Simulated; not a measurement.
Run report: Fe$_{13}$Co$_{3}$, geometry relaxation (part 3 of 3)

Continued. System: Fe$_{13}$Co$_{3}$ (P4/mmm, 16 atoms in the cell). Method: DFT PBEsol, scalar-relativistic, plane waves, PAW, spin-polarised; cutoff 420 eV, 6×6×6 k-mesh, Gaussian smearing of 0.1 eV, collinear spins. The structure derives from a Materials Project entry. It belongs to a series of runs on one base structure; here: volume × 0.94, shape and atoms relaxed.

Geometry of the input (Å; fractional positions):
```
5.4861  0.0000  0.0000
0.0000  5.4861  0.0000
0.0000  0.0000  5.4824
Fe 0.5000  0.0000  0.5000
Fe 0.7500  0.2500  0.7501
Fe 0.2500  0.7500  0.2499
Fe 0.2500  0.7500  0.7501
Fe 0.2500  0.2500  0.7501
Fe 0.0000  0.0000  0.5000
Fe 0.7500  0.2500  0.2499
Fe 0.7500  0.7500  0.7501
Fe 0.7500  0.7500  0.2499
Fe 0.0000  0.5000  0.5000
Fe 0.5000  0.0000  0.0000
Fe 0.2500  0.2500  0.2499
Fe 0.0000  0.5000  0.0000
Co 0.0000  0.0000  0.0000
Co 0.5000  0.5000  0.5000
Co 0.5000  0.5000  0.0000
```

Output, continued:
```
  k-point 39 ↓: bands = ["-73.3319", "-73.2682", "-73.2609", "-64.6666", "-64.6666", "-64.6643", "-64.6640", "-64.6640", "-64.6392", "-64.6391", "-64.6391", "-64.5813", "-64.5813", "-64.5758", "-64.5758", "-64.5752", "-36.7927", "-36.7880", "-36.7880", "-36.7362", "-36.7245", "-36.7245", "-36.7210", "-36.7210", "-36.7188", "-31.0897", "-31.0841", "-31.0841", "-31.0817", "-31.0786", "-31.0777", "-31.0743", "-31.0743", "-31.0689", "-31.0557", "-31.0557", "-31.0553", "-31.0476", "-31.0380", "-31.0081",
      "-30.9046", "-30.9046", "-30.8832", "-30.8754", "-30.8754", "-30.8715", "-30.8707", "-30.8685", "-30.8685", "-30.7241", "-30.7234", "-30.7234", "-30.7161", "-30.7130", "-30.7130", "-30.7117", "-30.7053", "-30.7001", "-30.6948", "-30.6948", "-30.6921", "-30.6865", "-30.6857", "-30.6751", "14.9992", "15.0127", "15.0450", "15.2227", "15.2227", "15.2511", "15.2511", "15.2621", "17.9203", "17.9612", "17.9699", "17.9878", "18.0043", "18.0066", "18.0913", "18.0913",
      "18.1050", "18.1050", "18.1221", "18.1739", "18.1739", "18.1987", "18.1987", "18.2213", "18.4165", "18.4387", "18.4550", "18.4550", "18.5015", "18.5015", "18.5041", "18.5433", "18.5433", "18.7432", "18.7652", "18.7734", "18.8029", "18.8075", "18.8075", "18.8170", "18.8188", "18.8247", "18.8305", "18.8305", "18.8358", "18.8545", "18.8597", "18.8597", "21.5054", "21.5136", "21.5347", "21.5382", "21.5392", "21.5425", "21.8095", "21.8095",
      "21.8716", "21.8837", "21.8837", "21.8850", "21.8962", "21.9707", "21.9707", "22.1520", "22.1542", "22.1542", "22.1793", "22.1793", "22.2031", "22.2031", "22.2071", "22.2071", "22.2122", "22.2308", "22.2328", "22.2353", "22.2498", "22.2768", "22.2881", "22.2881", "22.5307", "22.5307", "22.6487", "22.6487", "22.6617", "22.6670", "22.6764", "22.7715", "28.9454", "29.0515", "29.0617", "29.0617", "29.0960", "29.0960", "29.1314", "29.1438",
      "29.2328", "29.2357", "29.2400", "29.3256", "29.3256", "29.3577", "29.3577", "29.4255", "31.3098", "31.3504", "31.4006", "31.7015", "31.7015", "31.7642", "31.7642", "31.7877", "37.8248", "37.8512", "37.8512", "37.8780"]
--- Relaxed structure (3 steps of the walk, 3 accepted, 1 SCFs on fresh bases) ---
  F+E_penalty+E_count = -73113.77110408 eV   max|allowed force component| = 6.810e-5 eV/Å   (the final SCF, on the basis selected at the relaxed cell)
  cell:  # Å, volume = 165.0068 Å³
    - [5.4867734403511985, -1.50496778137158e-36, 0.0]
    - [-1.50496778137158e-36, 5.4867734403511985, 0.0]
    - [0.0, 0.0, 5.481101394252997]
  atoms:
    - { symbol: Fe, position: [0.5, -6.17584391156443e-22, 0.5] }
    - { symbol: Fe, position: [0.7501513791953235, 0.2498486208046766, 0.7498859901024274] }
    - { symbol: Fe, position: [0.2498486208046766, 0.7501513791953235, 0.2501140098975725] }
    - { symbol: Fe, position: [0.2498486208046766, 0.7501513791953235, 0.7498859901024274] }
    - { symbol: Fe, position: [0.2498486208046766, 0.2498486208046766, 0.7498859901024274] }
    - { symbol: Fe, position: [6.175843911564432e-22, -6.175843911564432e-22, 0.5] }
    - { symbol: Fe, position: [0.7501513791953235, 0.2498486208046766, 0.2501140098975725] }
    - { symbol: Fe, position: [0.7501513791953235, 0.7501513791953235, 0.7498859901024274] }
    - { symbol: Fe, position: [0.7501513791953235, 0.7501513791953235, 0.2501140098975725] }
    - { symbol: Fe, position: [6.175843911564432e-22, 0.5, 0.5] }
    - { symbol: Fe, position: [0.5, -6.175843911564436e-22, -1.2359940113793794e-21] }
    - { symbol: Fe, position: [0.2498486208046766, 0.2498486208046766, 0.2501140098975725] }
    - { symbol: Fe, position: [6.175843911564432e-22, 0.5, -1.2359940113793794e-21] }
    - { symbol: Co, position: [6.1758439115644215e-22, -6.175843911564432e-22, -1.2359940113793794e-21] }
    - { symbol: Co, position: [0.5, 0.5, 0.5] }
    - { symbol: Co, position: [0.5, 0.5, -1.2359940113793794e-21] }
--- Löwdin populations: 16 sites ---
  site symbol       q [e]    m [muB]
     0     Fe     15.8278     2.1271
     1     Fe     15.7756     2.4049
     2     Fe     15.7756     2.4049
     3     Fe     15.7756     2.4049
     4     Fe     15.7756     2.4049
     5     Fe     15.8244     2.0786
     6     Fe     15.7756     2.4049
     7     Fe     15.7756     2.4049
     8     Fe     15.7756     2.4049
     9     Fe     15.8278     2.1271
    10     Fe     15.8374     2.1260
    11     Fe     15.7756     2.4049
    12     Fe     15.8374     2.1260
    13     Co     16.6970     1.7317
    14     Co     16.7066     1.7186
    15     Co     16.7198     1.6858
  spilling = 0.013578 (of n_electrons = 259.000000)
```

File populations.tsv:
```
# site	symbol	l	j	q_up	q_dn
# orbitals = lowdin
# n_electrons = 259.000000
# spilling = 0.013578
0	Fe	0_3S	-	0.991063	0.991252
0	Fe	0_4S	-	0.437587	0.469004
0	Fe	1_3P	-	2.997940	2.997182
0	Fe	2_3D	-	4.550841	2.392904
1	Fe	0_3S	-	0.991261	0.991672
1	Fe	0_4S	-	0.439317	0.472889
1	Fe	1_3P	-	2.998071	2.997630
1	Fe	2_3D	-	4.661611	2.223183
2	Fe	0_3S	-	0.991261	0.991672
2	Fe	0_4S	-	0.439317	0.472889
2	Fe	1_3P	-	2.998071	2.997630
2	Fe	2_3D	-	4.661611	2.223183
3	Fe	0_3S	-	0.991261	0.991672
3	Fe	0_4S	-	0.439317	0.472889
3	Fe	1_3P	-	2.998071	2.997630
3	Fe	2_3D	-	4.661611	2.223183
4	Fe	0_3S	-	0.991261	0.991672
4	Fe	0_4S	-	0.439317	0.472889
4	Fe	1_3P	-	2.998071	2.997630
4	Fe	2_3D	-	4.661611	2.223183
5	Fe	0_3S	-	0.991044	0.991229
5	Fe	0_4S	-	0.425377	0.467571
5	Fe	1_3P	-	2.998054	2.997091
5	Fe	2_3D	-	4.537056	2.417020
6	Fe	0_3S	-	0.991261	0.991672
6	Fe	0_4S	-	0.439317	0.472889
6	Fe	1_3P	-	2.998071	2.997630
6	Fe	2_3D	-	4.661611	2.223183
7	Fe	0_3S	-	0.991261	0.991672
7	Fe	0_4S	-	0.439317	0.472889
7	Fe	1_3P	-	2.998071	2.997630
7	Fe	2_3D	-	4.661611	2.223183
8	Fe	0_3S	-	0.991261	0.991672
8	Fe	0_4S	-	0.439317	0.472889
8	Fe	1_3P	-	2.998071	2.997630
8	Fe	2_3D	-	4.661611	2.223183
9	Fe	0_3S	-	0.991063	0.991252
9	Fe	0_4S	-	0.437587	0.469004
9	Fe	1_3P	-	2.997940	2.997182
9	Fe	2_3D	-	4.550841	2.392904
10	Fe	0_3S	-	0.991110	0.991329
10	Fe	0_4S	-	0.438212	0.470041
10	Fe	1_3P	-	2.997976	2.997092
10	Fe	2_3D	-	4.554407	2.397257
11	Fe	0_3S	-	0.991261	0.991672
11	Fe	0_4S	-	0.439317	0.472889
11	Fe	1_3P	-	2.998071	2.997630
11	Fe	2_3D	-	4.661611	2.223183
12	Fe	0_3S	-	0.991110	0.991329
12	Fe	0_4S	-	0.438212	0.470041
12	Fe	1_3P	-	2.997976	2.997092
12	Fe	2_3D	-	4.554407	2.397257
13	Co	0_3S	-	0.991746	0.991861
13	Co	0_4S	-	0.434620	0.479505
13	Co	1_3P	-	2.998504	2.997908
13	Co	2_3D	-	4.789494	3.013344
14	Co	0_3S	-	0.991799	0.991941
14	Co	0_4S	-	0.435010	0.480334
14	Co	1_3P	-	2.998532	2.997847
14	Co	2_3D	-	4.787256	3.023915
15	Co	0_3S	-	0.991828	0.991946
15	Co	0_4S	-	0.447922	0.481977
15	Co	1_3P	-	2.998432	2.997927
15	Co	2_3D	-	4.764622	3.045164
```

Trajectory as extended XYZ (Å, eV, eV/Å), 4 frames, from step=1 to step=4:
```
16
Lattice="5.4861 0.0000 0.0000 0.0000 5.4861 0.0000 0.0000 0.0000 5.4824" Properties=species:S:1:pos:R:3:forces:R:3 step=1 energy=-73113.77087 pressure_GPa=14.71
Fe    2.7431    0.0000    2.7412    0.0000   0.0000   0.0000
Fe    4.1147    1.3714    4.1124    0.0157  -0.0157  -0.0248
Fe    1.3714    4.1147    1.3700   -0.0157   0.0157   0.0248
Fe    1.3714    4.1147    4.1124   -0.0157   0.0157  -0.0248
Fe    1.3714    1.3714    4.1124   -0.0157  -0.0157  -0.0248
Fe    0.0000    0.0000    2.7412    0.0000   0.0000   0.0000
Fe    4.1147    1.3714    1.3700    0.0157  -0.0157   0.0248
Fe    4.1147    4.1147    4.1124    0.0157   0.0157  -0.0248
Fe    4.1147    4.1147    1.3700    0.0157   0.0157   0.0248
Fe    0.0000    2.7431    2.7412    0.0000   0.0000   0.0000
Fe    2.7431    0.0000    0.0000    0.0000   0.0000   0.0000
Fe    1.3714    1.3714    1.3700   -0.0157  -0.0157   0.0248
Fe    0.0000    2.7431    0.0000    0.0000   0.0000   0.0000
Co    0.0000    0.0000    0.0000    0.0000   0.0000   0.0000
Co    2.7431    2.7431    2.7412    0.0000   0.0000   0.0000
Co    2.7431    2.7431    0.0000    0.0000   0.0000   0.0000
16
Lattice="5.4865 0.0000 0.0000 0.0000 5.4865 0.0000 0.0000 0.0000 5.4817" Properties=species:S:1:pos:R:3:forces:R:3 step=2 energy=-73113.77105 pressure_GPa=14.70
Fe    2.7432    0.0000    2.7409    0.0000   0.0000   0.0000
Fe    4.1153    1.3711    4.1113    0.0071  -0.0071  -0.0119
Fe    1.3711    4.1153    1.3705   -0.0071   0.0071   0.0119
Fe    1.3711    4.1153    4.1113   -0.0071   0.0071  -0.0119
Fe    1.3711    1.3711    4.1113   -0.0071  -0.0071  -0.0119
Fe    0.0000    0.0000    2.7409    0.0000   0.0000   0.0000
Fe    4.1153    1.3711    1.3705    0.0071  -0.0071   0.0119
Fe    4.1153    4.1153    4.1113    0.0071   0.0071  -0.0119
Fe    4.1153    4.1153    1.3705    0.0071   0.0071   0.0119
Fe    0.0000    2.7432    2.7409    0.0000   0.0000   0.0000
Fe    2.7432    0.0000    0.0000    0.0000   0.0000   0.0000
Fe    1.3711    1.3711    1.3705   -0.0071  -0.0071   0.0119
Fe    0.0000    2.7432    0.0000    0.0000   0.0000   0.0000
Co    0.0000    0.0000    0.0000    0.0000   0.0000   0.0000
Co    2.7432    2.7432    2.7409    0.0000   0.0000   0.0000
Co    2.7432    2.7432    0.0000    0.0000   0.0000   0.0000
16
Lattice="5.4868 0.0000 0.0000 0.0000 5.4868 0.0000 0.0000 0.0000 5.4811" Properties=species:S:1:pos:R:3:forces:R:3 step=3 energy=-73113.77110 pressure_GPa=14.70
Fe    2.7434    0.0000    2.7406    0.0000   0.0000   0.0000
Fe    4.1159    1.3709    4.1102    0.0000   0.0000  -0.0001
Fe    1.3709    4.1159    1.3709    0.0000   0.0000   0.0001
Fe    1.3709    4.1159    4.1102    0.0000   0.0000  -0.0001
Fe    1.3709    1.3709    4.1102    0.0000   0.0000  -0.0001
Fe    0.0000    0.0000    2.7406    0.0000   0.0000   0.0000
Fe    4.1159    1.3709    1.3709    0.0000   0.0000   0.0001
Fe    4.1159    4.1159    4.1102    0.0000   0.0000  -0.0001
Fe    4.1159    4.1159    1.3709    0.0000   0.0000   0.0001
Fe    0.0000    2.7434    2.7406    0.0000   0.0000   0.0000
Fe    2.7434    0.0000    0.0000    0.0000   0.0000   0.0000
Fe    1.3709    1.3709    1.3709    0.0000   0.0000   0.0001
Fe    0.0000    2.7434    0.0000    0.0000   0.0000   0.0000
Co    0.0000    0.0000    0.0000    0.0000   0.0000   0.0000
Co    2.7434    2.7434    2.7406    0.0000   0.0000   0.0000
Co    2.7434    2.7434    0.0000    0.0000   0.0000   0.0000
16
Lattice="5.4868 0.0000 0.0000 0.0000 5.4868 0.0000 0.0000 0.0000 5.4811" Properties=species:S:1:pos:R:3:forces:R:3 step=4 energy=-73113.77110 pressure_GPa=14.70
Fe    2.7434    0.0000    2.7406    0.0000   0.0000   0.0000
Fe    4.1159    1.3709    4.1102    0.0000   0.0000  -0.0001
Fe    1.3709    4.1159    1.3709    0.0000   0.0000   0.0001
Fe    1.3709    4.1159    4.1102    0.0000   0.0000  -0.0001
Fe    1.3709    1.3709    4.1102    0.0000   0.0000  -0.0001
Fe    0.0000    0.0000    2.7406    0.0000   0.0000   0.0000
Fe    4.1159    1.3709    1.3709    0.0000   0.0000   0.0001
Fe    4.1159    4.1159    4.1102    0.0000   0.0000  -0.0001
Fe    4.1159    4.1159    1.3709    0.0000   0.0000   0.0001
Fe    0.0000    2.7434    2.7406    0.0000   0.0000   0.0000
Fe    2.7434    0.0000    0.0000    0.0000   0.0000   0.0000
Fe    1.3709    1.3709    1.3709    0.0000   0.0000   0.0001
Fe    0.0000    2.7434    0.0000    0.0000   0.0000   0.0000
Co    0.0000    0.0000    0.0000    0.0000   0.0000   0.0000
Co    2.7434    2.7434    2.7406    0.0000   0.0000   0.0000
Co    2.7434    2.7434    0.0000    0.0000   0.0000   0.0000
```

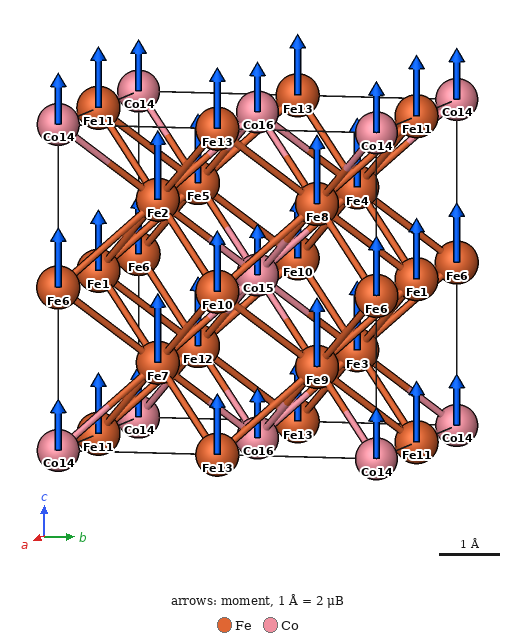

*Magnetic moments of the sites as blue arrows (ball-and-stick view of the cell of the calculation, seen slightly off an axis; atoms are numbered from 1 in the order of the input); small moments hardly show. The run is collinear, so the axis drawn is arbitrary.*

Site moments: Fe2, Fe3, Fe4, Fe5, Fe7, Fe8 and 2 more (2.35 μB); Fe1, Fe10, Fe11, Fe13 (2.08 μB); Fe6 (2.04 μB); Co14 (1.76 μB); Co15 (1.75 μB); Co16 (1.71 μB). They are counted near the atoms and needn't add up to the moment of the cell.

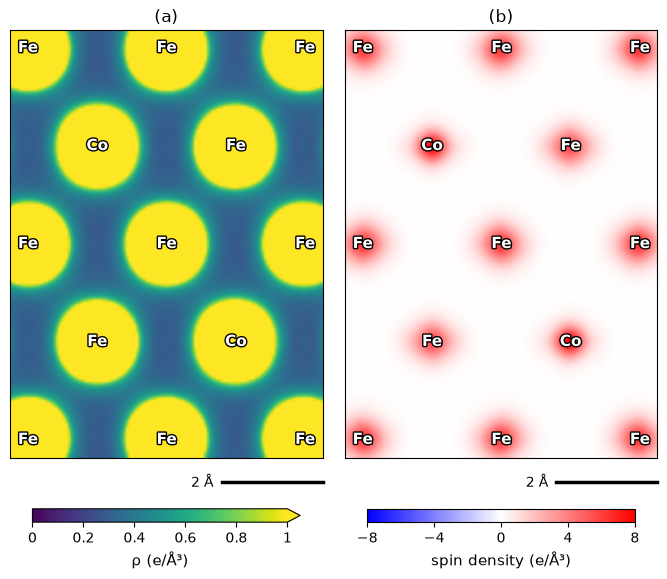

*(a) valence pseudo-density; (b) spin density (up minus down) on the (011) plane of the conventional cell.*

Atoms in the plane: Fe and Co. Fe–Fe (2.37 Å): ρ is about 0.42 e/Å³ halfway. Fe–Co (2.37 Å): ρ is about 0.41 e/Å³ halfway. Away from the nuclei the density in this plane falls to 0.28 e/Å³ at its lowest. The cell of the calculation (16 atoms) carries 34.0 μB net. In a PAW calculation such maps are meaningful between the atoms, not at the nuclei.

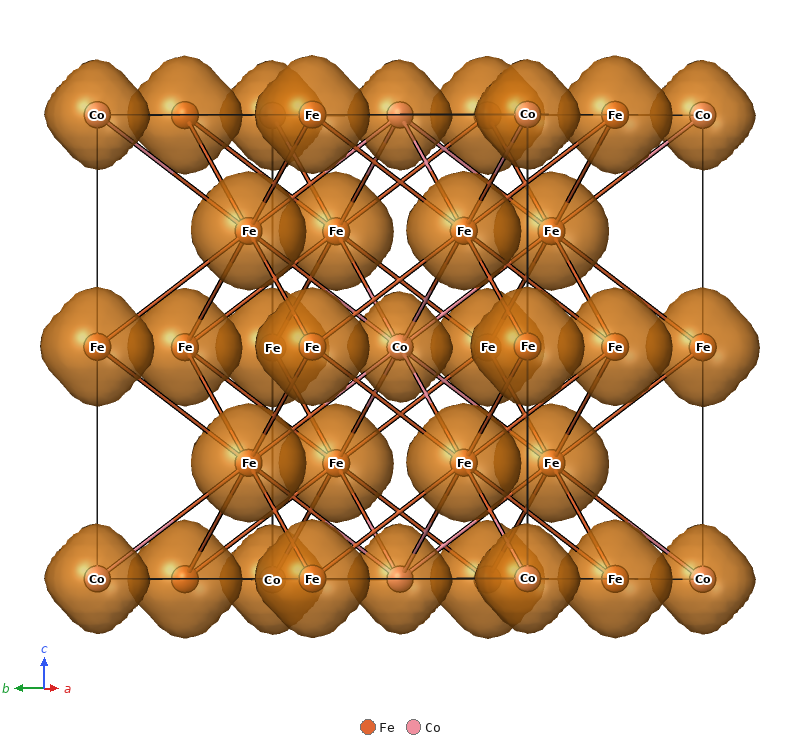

*Isosurface of the spin density (up minus down) at +0.5 e/Å³ (orange), seen at an oblique angle. Sticks mark near contacts. The outline is the cell set on symmetry axes.*

The cell of the calculation (16 atoms) carries 34.0 μB net.

Summary:

```tsv
quantity	value
outcome	converged
space group (tolerance 0.01 Å)	P4/mmm (123)
electrons treated	259
free energy	−73113.7711 eV
Fermi energy	20.674 eV
gap on the k-point mesh	none (metallic)
net moment of the cell	34.02 μB
integrated absolute moment	35.41 μB
pressure	14.70 GPa
final volume	165.01 Å³
largest force (length of the vector) at the end	under 0.001 eV/Å
final cell	a = 5.487 Å, b = 5.487 Å, c = 5.481 Å, α = 90.00°, β = 90.00°, γ = 90.00°
hardware	4 threads of Intel Xeon (Granite Rapids), 192 GiB of memory available, shared host
wall time	2.6 min (CPU time 10 min)
peak memory	2.3 GiB
```

The cell is under a pressure of 14.7 GPa at this level, so it is not at its volume of zero pressure.
